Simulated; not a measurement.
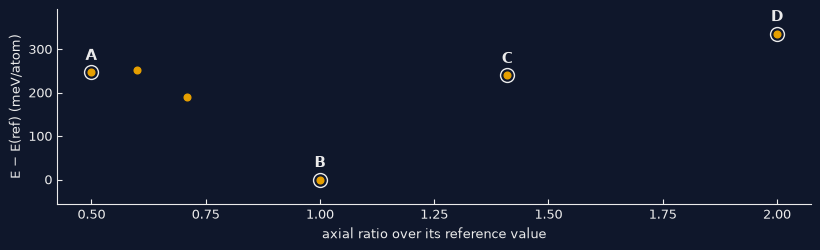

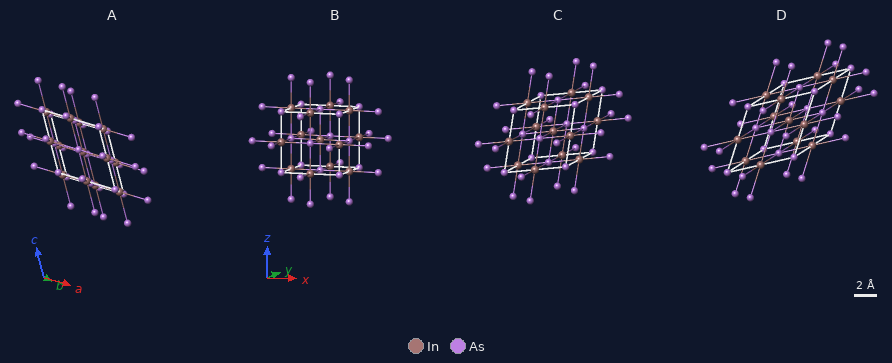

A scan of crystalline InAs (Fm-3m): the ratio of the cell's length along [111] to its lengths across, counted as 1 for the reference, is changed at fixed volume (a trigonal path), with the atoms kept at their fractional coordinates. x, y and z are the Cartesian axes of the input. The lettered frames are marked on the plot. Style: ball-and-stick. Shown: the conventional cell (4 times the calculation's cell), slightly off an axis. Lengths and directions refer to the drawn axes.

Theory: DFT PBEsol, scalar-relativistic, plane waves, PAW. Set-up: plane-wave cutoff 420 eV; k-point mesh 16 × 16 × 16; occupations gaussian; smearing width 0.15 eV; no spin polarisation. Energies (free energies at the smearing named) are counted from the cell as listed in its source, which wasn't relaxed.

Q: Read off the main features of the energy profile.

A: Of the computed points the lowest is at the relative ratio 1.00, 0 meV/atom. At the ends of the scan the energy is 247 meV/atom (0.50) and 336 meV/atom (2.00). The unrelaxed reference is under a pressure of −3.3 GPa. The distortion takes the space group from Fm-3m to R-3m, except for Pm-3m at 0.50. At the relative ratio 2.00 the cell of the drawing goes a 5.755 → 6.459 Å, b 5.755 → 6.459 Å, c 5.755 → 6.459 Å, α 90.0° → 60.0°, β 90.0° → 60.0°, γ 90.0° → 60.0°.

Time and hardware: 6 of the runs behind this (PBEsol single point; inputs of 2 atoms) took 12 to 37 s of wall time each (median 32 s), on one thread (processor not recorded). The program was a development build.
